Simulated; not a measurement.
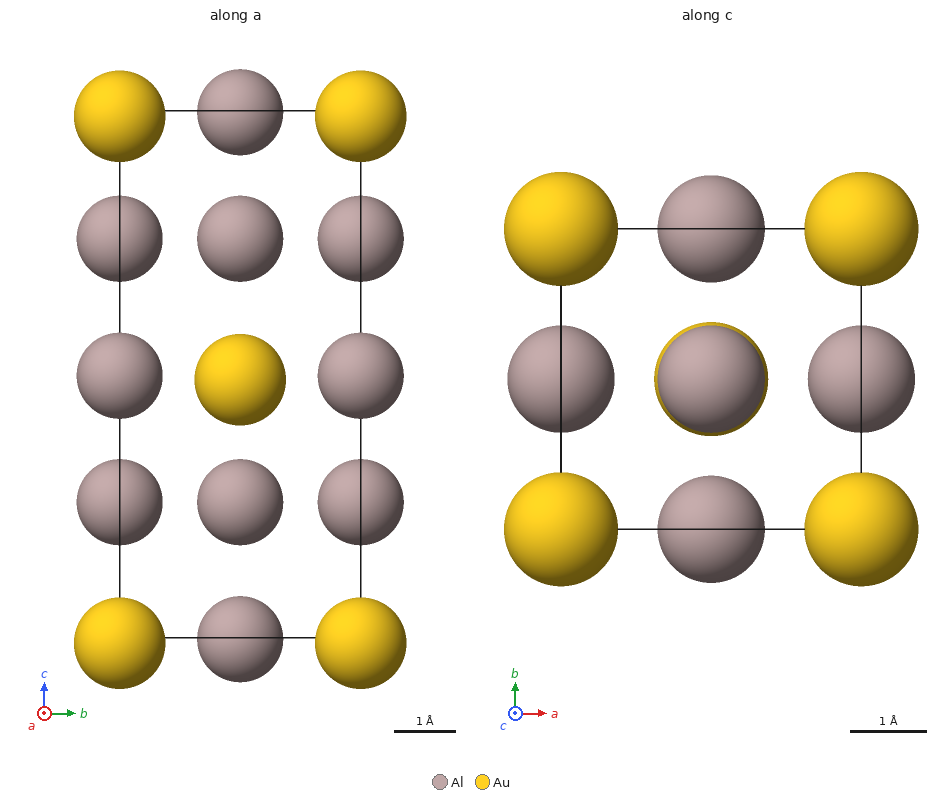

Shown here is a spheres-only view of the crystal, taken along the a axis and along the c axis. The box is the conventional unit cell; atoms on or close to its faces, edges and corners are drawn wherever they repeat.

Al₃Au, space group I4mm (No. 107), a = 3.99 Å, b = 3.99 Å, c = 8.73 Å, α = 90.00°, β = 90.00°, γ = 90.00°.

Level of theory: DFT PBE, scalar-relativistic, plane waves, PAW. Settings were an energy cutoff of 420 eV, k-points about 0.16 Å⁻¹ apart, Gaussian smearing of 0.1 eV, no spin polarisation.

Predict the gap.

Answer. No gap: in this calculation bands cross the Fermi level.

What pressure does the calculation give for this cell?

Answer. The computed pressure is -2.0 GPa (stretched: it would shrink). The stress isn't hydrostatic: its largest component is 5.2 GPa in size.

The cell started as a structure listed in the Materials Project. The cell was then strained or its atoms displaced on purpose. An electronic-structure calculation with the program was run on it.

Run time: the PBE single point behind this (4 atoms in its input) needed 84 s (wall time) on one thread (processor not recorded). Command: `dft run input.yaml --threads 1 --pin off --max-ram 1331MiB --backend cpu --events-out ev --progress --plain --runs-dir out`. The program was a development build.
